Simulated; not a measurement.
**Geometry relaxation of TiO2 (part 2 of 2)**

The same run, continued: TiO2 (R3m, 12 atoms in the cell); DFT r2SCAN+U, scalar-relativistic, plane waves, PAW, Ueff = 4 eV on Ti d, no spin polarisation; cutoff 500 eV, 6×6×6 k-mesh, Gaussian smearing of 0.02 eV. The structure derives from a Materials Project entry.

Geometry of the input (Å; fractional positions):
```
3.0153  1.7409  4.6567
-3.0153  1.7409  4.6567
0.0000  -3.4817  4.6567
Ti 0.2396  0.2396  0.2396
Ti 0.1001  0.6314  0.6314
Ti 0.6314  0.1001  0.6314
Ti 0.6314  0.6314  0.1001
O  0.3671  0.3671  0.8676
O  0.3671  0.8676  0.3671
O  0.8676  0.3671  0.3671
O  0.3809  0.3809  0.3809
O  0.8651  0.8651  0.8651
O  0.4229  0.8746  0.8746
O  0.8746  0.4229  0.8746
O  0.8746  0.8746  0.4229
```

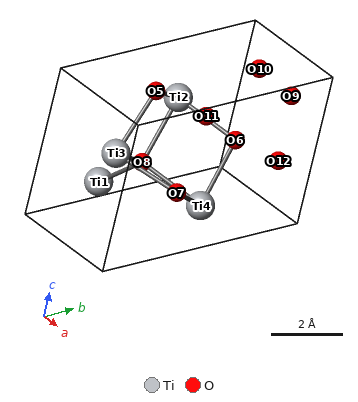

**Figure 1.** The geometry at step 4 of the log (ball-and-stick view of the cell of the calculation, seen slightly off an axis; atoms are numbered from 1 in the order of the input).

```
basis re-selected at this cell: Δ(F+E_penalty+E_count) = +1.325e-4 eV, ΔP = +0.000 GPa vs the last step (what re-selecting the basis moved, of the pressure what is left beyond the Pulay correction that the steps carried, after the strain that the cell walked since its last selection, with what the two solves' SCF thresholds leave and, on support functions, any second-order correction that the steps lacked; it is no measure of the basis error at this ecutwfc). This SCF's stress stands 1.77e-3 GPa from its target on what of the cell is left free (relax.cell.stress_tol is 5.00e-2 GPa) and its largest allowed force component is 2.50e-3 eV/Å (relax.f_tol is 5.00e-3 eV/Å): within both
SCF converged after 4 iterations
Free energy (F): -14569.576214 eV
Harris-Foulkes:  -14569.576214 eV  (|F-HF|=9.09e-12)
Internal energy: -14569.576214 eV  (E = F + TS)
E sigma→0 (E₀):  -14569.576214 eV
Fermi energy:    8.085307 eV
--- Per-component energies (eV) ---
  E_band       = -1099.408338
  E_kinetic    = 2498.747626
  E_local      = -7773.957060  (includes V_loc(G=0)·N_el)
  E_nonlocal   = 383.102776
  E_hartree    = 3035.974824
  E_xc         = -964.401428
  E_vxc        = -1386.205010  (∫ρ·V_xc dr)
  E_hubbard    = 12.814667  (on-site DFT+U / exact-exchange correction)
  E_vhub       = 8.993883  (the Hubbard potential's part of the band-sum identity)
  E_paw        = -5493.860408  (= ΣΔE_a)
  E_vpaw       = -994.739767  (= ΣTr[D̂ρ^β])
  E_aug_tail   = 0.008787  (compensation charges beyond the density's cutoff)
  E_vtau       = 92.690596  (kinetic-family band-sum trace: ∫τ·v_τ [+ j·A + Jᵃ·Aᵃ] dr)
  E_ewald      = -6266.736641
  E_core_change = -1.269356  (= ΣΔE_core)
  E_smearing   = -0.000000  (= −TS)
  E_closure    = -0.000000  (closes the sum)
  Σ components = -14569.576214   (vs F -14569.576214, Δ=0.00e0)
--- Forces (eV/Å), atoms counted from 1 ---
  atom   1  Ti     0.00000000     0.00000000    -0.00249354
  atom   2  Ti    -0.00021552    -0.00012443    -0.00002690
  atom   3  Ti     0.00021552    -0.00012443    -0.00002690
  atom   4  Ti    -0.00000000     0.00024886    -0.00002690
  atom   5  O      0.00000000    -0.00095969     0.00072983
  atom   6  O     -0.00083111     0.00047984     0.00072983
  atom   7  O      0.00083111     0.00047984     0.00072983
  atom   8  O      0.00000000    -0.00000000     0.00130304
  atom   9  O      0.00000000     0.00000000    -0.00030518
  atom  10  O     -0.00003899    -0.00002251    -0.00019314
  atom  11  O      0.00003899    -0.00002251    -0.00019314
  atom  12  O     -0.00000000     0.00004503    -0.00019314
  max |Σ_I F_I| component: 3.37e-5 eV/Å
--- Stress (GPa, compression-positive) ---
        0.001769       0.000000      -0.000000
        0.000000       0.001769       0.000000
       -0.000000       0.000000       0.001769
  P = ⅓ Tr σ = 0.0018 GPa (0.018 kbar)
--- Band table (eV; the first three rows and the last of 32) ---
  k-point 0: bands = ["-53.2371", "-53.2195", "-53.1678", "-53.1678", "-28.7827", "-28.5491", "-28.5491", "-28.4610", "-28.4256", "-28.4256", "-28.3736", "-28.3138", "-28.3138", "-28.1814", "-28.1814", "-28.1711", "-12.5565", "-11.5884", "-11.3277", "-10.9887", "-10.9887", "-10.4417", "-10.4417", "-10.4052", "1.3809", "1.7933", "1.7933", "2.4353", "2.5078", "2.5078", "3.0277", "3.0277", "3.0784", "3.2469", "3.3068", "3.3906", "3.3906", "4.5771", "4.5771", "4.9216", "5.0164", "5.0164", "5.2780", "5.5258", "5.5258", "5.9950", "6.0283", "6.0283", "9.7270", "9.7270", "10.3277", "10.3604", "10.3604", "10.8891", "10.8891", "10.8990", "11.1280", "11.1280", "11.3347", "11.5467"]
  k-point 1: bands = ["-53.2353", "-53.2198", "-53.1704", "-53.1682", "-28.7638", "-28.5441", "-28.5355", "-28.4615", "-28.4275", "-28.4242", "-28.3768", "-28.3167", "-28.3134", "-28.2012", "-28.1891", "-28.1754", "-12.5006", "-11.5891", "-11.3306", "-11.0167", "-10.9793", "-10.4781", "-10.4496", "-10.4043", "1.4611", "1.8643", "1.8930", "2.4446", "2.5254", "2.5901", "2.9018", "2.9462", "3.0649", "3.2128", "3.3468", "3.4921", "3.5056", "4.4201", "4.5266", "4.8535", "4.8577", "5.0223", "5.2490", "5.4658", "5.4937", "5.7667", "6.0309", "6.2620", "9.8010", "9.8021", "10.2556", "10.4009", "10.4183", "10.7890", "10.8874", "10.9488", "11.0662", "11.1379", "11.3374", "11.5282"]
  k-point 2: bands = ["-53.2304", "-53.2211", "-53.1760", "-53.1688", "-28.7220", "-28.5315", "-28.5030", "-28.4642", "-28.4336", "-28.4170", "-28.3859", "-28.3272", "-28.3136", "-28.2429", "-28.2132", "-28.1774", "-12.3692", "-11.6241", "-11.3013", "-11.0963", "-10.9595", "-10.5505", "-10.4666", "-10.4007", "1.6327", "2.0088", "2.1062", "2.4456", "2.5900", "2.7587", "2.8563", "2.8782", "3.0410", "3.1384", "3.3455", "3.6597", "3.6955", "4.0182", "4.3262", "4.5009", "4.8100", "4.9054", "5.0215", "5.4314", "5.5046", "5.7505", "6.0350", "6.4021", "9.9116", "9.9614", "10.1697", "10.4853", "10.5428", "10.6595", "10.8309", "10.9788", "11.0165", "11.1365", "11.3013", "11.4942"]
  k-point 31: bands = ["-53.2318", "-53.2229", "-53.1671", "-53.1671", "-28.7850", "-28.5536", "-28.5536", "-28.4238", "-28.4187", "-28.4187", "-28.4112", "-28.3160", "-28.3160", "-28.1816", "-28.1816", "-28.1710", "-12.3995", "-11.6763", "-11.2843", "-11.0339", "-11.0339", "-10.5634", "-10.4012", "-10.4012", "1.6163", "2.0153", "2.0153", "2.5200", "2.5200", "2.7362", "3.1309", "3.2209", "3.2269", "3.2269", "3.4345", "3.4345", "3.8406", "4.2924", "4.2924", "4.6263", "4.9444", "4.9444", "4.9446", "5.0955", "5.2163", "5.2163", "5.8013", "5.8013", "10.0903", "10.0903", "10.1464", "10.4521", "10.4521", "10.8791", "10.8791", "10.8900", "11.1452", "11.1452", "11.2045", "11.6473"]
Occupation matrices written to [file]
--- Relaxed structure (5 steps of the walk, 5 accepted, 1 SCFs on fresh bases) ---
  F+E_penalty+E_count = -14569.57621378 eV   max|allowed force component| = 2.496e-3 eV/Å   (the final SCF, on the basis selected at the relaxed cell)
  cell:  # Å, volume = 146.4508 Å³
    - [3.0159510549666844, 1.7412601534311163, 4.647855801427759]
    - [-3.0159510549666844, 1.7412601534311163, 4.647855801427759]
    - [1.459664234184554e-33, -3.4825203069121375, 4.6478558014090625]
  atoms:
    - { symbol: Ti, position: [0.23919368810988662, 0.23919368810988662, 0.23919368810988662] }
    - { symbol: Ti, position: [0.10019418762501925, 0.6313933987300917, 0.6313933987300916] }
    - { symbol: Ti, position: [0.6313933987300917, 0.10019418762501925, 0.6313933987300916] }
    - { symbol: Ti, position: [0.6313933987300915, 0.6313933987300915, 0.1001941876250193] }
    - { symbol: O, position: [0.367586444615851, 0.367586444615851, 0.8670271402214185] }
    - { symbol: O, position: [0.36758644461585094, 0.8670271402214185, 0.367586444615851] }
    - { symbol: O, position: [0.8670271402214185, 0.36758644461585094, 0.367586444615851] }
    - { symbol: O, position: [0.3805894696072924, 0.3805894696072924, 0.38058946960729245] }
    - { symbol: O, position: [0.8653134116208948, 0.8653134116208948, 0.8653134116208949] }
    - { symbol: O, position: [0.4225458688890792, 0.8748637735672614, 0.8748637735672615] }
    - { symbol: O, position: [0.8748637735672614, 0.4225458688890792, 0.8748637735672615] }
    - { symbol: O, position: [0.8748637735672613, 0.8748637735672613, 0.4225458688890793] }
```

Trajectory as extended XYZ (Å, eV, eV/Å), 6 frames, from step=1 to step=6
```
12
Lattice="3.0153 1.7409 4.6567 -3.0153 1.7409 4.6567 0.0000 -3.4817 4.6567" Properties=species:S:1:pos:R:3:forces:R:3 step=1 energy=-14569.57594 pressure_GPa=0.03
Ti    0.0000    0.0000    3.3473    0.0000   0.0000   0.0026
Ti   -1.6020   -0.9249    6.3464    0.0085   0.0049   0.0094
Ti    1.6020   -0.9249    6.3464   -0.0085   0.0049   0.0094
Ti    0.0000    1.8498    6.3464    0.0000  -0.0098   0.0094
O     0.0000   -1.7424    7.4594    0.0000   0.0232  -0.0043
O    -1.5090    0.8712    7.4594    0.0201  -0.0116  -0.0043
O     1.5090    0.8712    7.4594   -0.0201  -0.0116  -0.0043
O     0.0000    0.0000    5.3218    0.0000   0.0000  -0.0236
O     0.0000    0.0000   12.0862    0.0000   0.0000   0.0079
O    -1.3620   -0.7864   10.1151   -0.0116  -0.0067  -0.0007
O     1.3620   -0.7864   10.1151    0.0116  -0.0067  -0.0007
O     0.0000    1.5727   10.1151    0.0000   0.0134  -0.0007
12
Lattice="3.0153 1.7409 4.6547 -3.0153 1.7409 4.6547 0.0000 -3.4817 4.6547" Properties=species:S:1:pos:R:3:forces:R:3 step=2 energy=-14569.57613 pressure_GPa=0.02
Ti    0.0000    0.0000    3.3438    0.0000   0.0000   0.0057
Ti   -1.6017   -0.9248    6.3437    0.0022   0.0012   0.0083
Ti    1.6017   -0.9248    6.3437   -0.0022   0.0012   0.0083
Ti    0.0000    1.8495    6.3437    0.0000  -0.0025   0.0083
O     0.0000   -1.7412    7.4567    0.0000   0.0174  -0.0027
O    -1.5079    0.8706    7.4567    0.0150  -0.0087  -0.0027
O     1.5079    0.8706    7.4567   -0.0150  -0.0087  -0.0027
O     0.0000    0.0000    5.3178    0.0000   0.0000  -0.0169
O     0.0000    0.0000   12.0815    0.0000   0.0000   0.0022
O    -1.3630   -0.7870   10.1112   -0.0052  -0.0030  -0.0026
O     1.3630   -0.7870   10.1112    0.0052  -0.0030  -0.0026
O     0.0000    1.5739   10.1112    0.0000   0.0060  -0.0026
12
Lattice="3.0161 1.7413 4.6468 -3.0161 1.7413 4.6468 0.0000 -3.4827 4.6468" Properties=species:S:1:pos:R:3:forces:R:3 step=3 energy=-14569.57634 pressure_GPa=-0.02
Ti    0.0000    0.0000    3.3342    0.0000   0.0000  -0.0026
Ti   -1.6023   -0.9251    6.3333    0.0078   0.0045   0.0017
Ti    1.6023   -0.9251    6.3333   -0.0078   0.0045   0.0017
Ti    0.0000    1.8502    6.3333    0.0000  -0.0090   0.0017
O     0.0000   -1.7389    7.4457    0.0000  -0.0108  -0.0019
O    -1.5059    0.8694    7.4457   -0.0093   0.0054  -0.0019
O     1.5059    0.8694    7.4457    0.0093   0.0054  -0.0019
O     0.0000    0.0000    5.3061    0.0000   0.0000  -0.0090
O     0.0000    0.0000   12.0629    0.0000   0.0000  -0.0018
O    -1.3642   -0.7876   10.0936   -0.0006  -0.0004   0.0046
O     1.3642   -0.7876   10.0936    0.0006  -0.0004   0.0046
O     0.0000    1.5752   10.0936    0.0000   0.0007   0.0046
12
Lattice="3.0162 1.7414 4.6470 -3.0162 1.7414 4.6470 0.0000 -3.4827 4.6470" Properties=species:S:1:pos:R:3:forces:R:3 step=4 energy=-14569.57634 pressure_GPa=0.01
Ti    0.0000    0.0000    3.3337    0.0000   0.0000   0.0058
Ti   -1.6020   -0.9249    6.3340   -0.0077  -0.0044  -0.0039
Ti    1.6020   -0.9249    6.3340    0.0077  -0.0044  -0.0039
Ti    0.0000    1.8498    6.3340    0.0000   0.0089  -0.0039
O     0.0000   -1.7395    7.4454    0.0000   0.0077   0.0010
O    -1.5065    0.8698    7.4454    0.0067  -0.0039   0.0010
O     1.5065    0.8698    7.4454   -0.0067  -0.0039   0.0010
O     0.0000    0.0000    5.3050    0.0000   0.0000   0.0085
O     0.0000    0.0000   12.0634    0.0000   0.0000   0.0056
O    -1.3644   -0.7877   10.0950    0.0008   0.0005  -0.0037
O     1.3644   -0.7877   10.0950   -0.0008   0.0005  -0.0037
O     0.0000    1.5755   10.0950    0.0000  -0.0009  -0.0037
12
Lattice="3.0160 1.7413 4.6479 -3.0160 1.7413 4.6479 0.0000 -3.4825 4.6479" Properties=species:S:1:pos:R:3:forces:R:3 step=5 energy=-14569.57635 pressure_GPa=0.00
Ti    0.0000    0.0000    3.3352    0.0000   0.0000  -0.0025
Ti   -1.6021   -0.9250    6.3349   -0.0003  -0.0001  -0.0001
Ti    1.6021   -0.9250    6.3349    0.0003  -0.0001  -0.0001
Ti    0.0000    1.8499    6.3349    0.0000   0.0003  -0.0001
O     0.0000   -1.7393    7.4468    0.0000  -0.0010   0.0008
O    -1.5063    0.8697    7.4468   -0.0009   0.0005   0.0008
O     1.5063    0.8697    7.4468    0.0009   0.0005   0.0008
O     0.0000    0.0000    5.3068    0.0000   0.0000   0.0013
O     0.0000    0.0000   12.0656    0.0000   0.0000  -0.0003
O    -1.3642   -0.7876   10.0964    0.0000   0.0000  -0.0002
O     1.3642   -0.7876   10.0964    0.0000   0.0000  -0.0002
O     0.0000    1.5752   10.0964    0.0000   0.0000  -0.0002
12
Lattice="3.0160 1.7413 4.6479 -3.0160 1.7413 4.6479 0.0000 -3.4825 4.6479" Properties=species:S:1:pos:R:3:forces:R:3 step=6 energy=-14569.57621 pressure_GPa=0.00
Ti    0.0000    0.0000    3.3352    0.0000   0.0000  -0.0025
Ti   -1.6021   -0.9250    6.3349   -0.0002  -0.0001   0.0000
Ti    1.6021   -0.9250    6.3349    0.0002  -0.0001   0.0000
Ti    0.0000    1.8499    6.3349    0.0000   0.0002   0.0000
O     0.0000   -1.7393    7.4468    0.0000  -0.0010   0.0007
O    -1.5063    0.8697    7.4468   -0.0008   0.0005   0.0007
O     1.5063    0.8697    7.4468    0.0008   0.0005   0.0007
O     0.0000    0.0000    5.3068    0.0000   0.0000   0.0013
O     0.0000    0.0000   12.0656    0.0000   0.0000  -0.0003
O    -1.3642   -0.7876   10.0964    0.0000   0.0000  -0.0002
O     1.3642   -0.7876   10.0964    0.0000   0.0000  -0.0002
O     0.0000    1.5752   10.0964    0.0000   0.0000  -0.0002
```

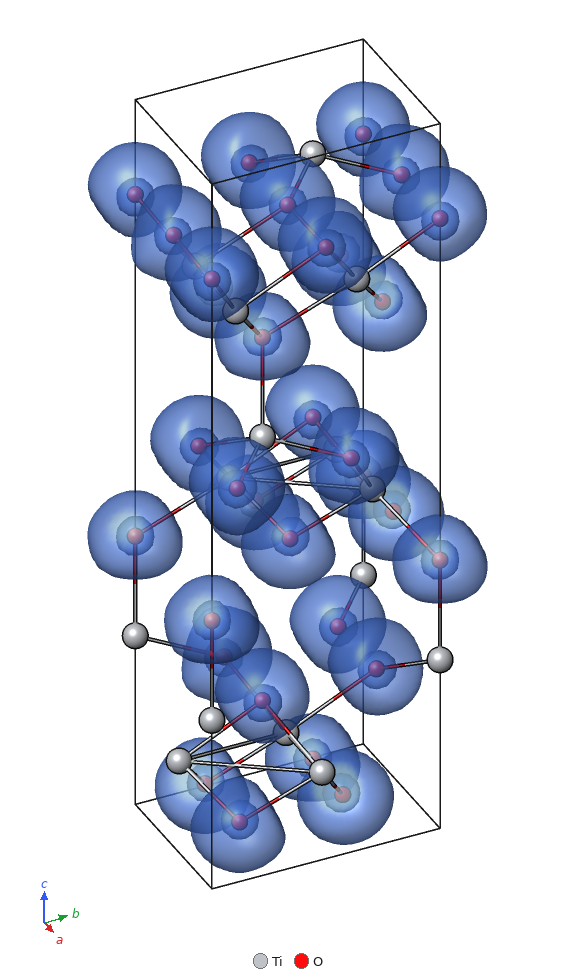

**Figure 2.** Isosurface of the electron localisation function at 0.7 (blue), seen slightly off an axis. Core shells and regions of very low density are left out. Sticks mark near contacts. The outline is the cell set on symmetry axes. Profiles from the grid: Ti–O (1.82 Å): the ELF is about 0.30 at the midpoint. Ti–Ti (2.83 Å): the ELF is about 0.15 at the midpoint. Core electrons are frozen (PAW), so the fields are smoothed inside the atomic spheres.

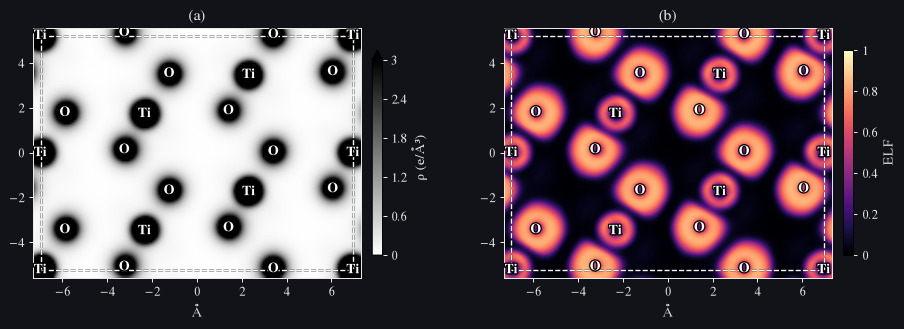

**Figure 3.** (a) valence electron density; (b) electron localisation function on the (110) plane of the conventional cell. Ti–O (1.83 Å): the density is about 1 e/Å³ at the midpoint; the ELF is about 0.25 at the midpoint. Ti–O (2.11 Å): ρ is about 0.47 e/Å³ halfway; the ELF is about 0.15 at the midpoint. Away from the nuclei the density in this plane falls to 0.01 e/Å³ at its lowest. The strong features right at Ti lie inside the PAW spheres (semicore, d or f shells) and say nothing about bonding.

Key numbers

| quantity | value |
| --- | --- |
| outcome | converged |
| space group (tolerance 0.01 Å) | R3m (160) |
| electrons treated | 96 |
| free energy | −14569.5762 eV |
| Fermi energy | 8.085 eV |
| gap on the k-point mesh | 3.28 eV |
| pressure | 0.00 GPa |
| final volume | 146.45 Å³ |
| largest force (length of the vector) at the end | 0.002 eV/Å |
| final cell | a = 5.808 Å, b = 5.808 Å, c = 5.808 Å, α = 62.57°, β = 62.57°, γ = 62.57° |
| hardware | 2 threads of Intel Xeon @ 2.50GHz (Skylake/Cascade Lake), 32 GiB of memory available, shared host |
| wall time | 2.8 min (CPU time 5.5 min) |
| peak memory | 1.2 GiB |
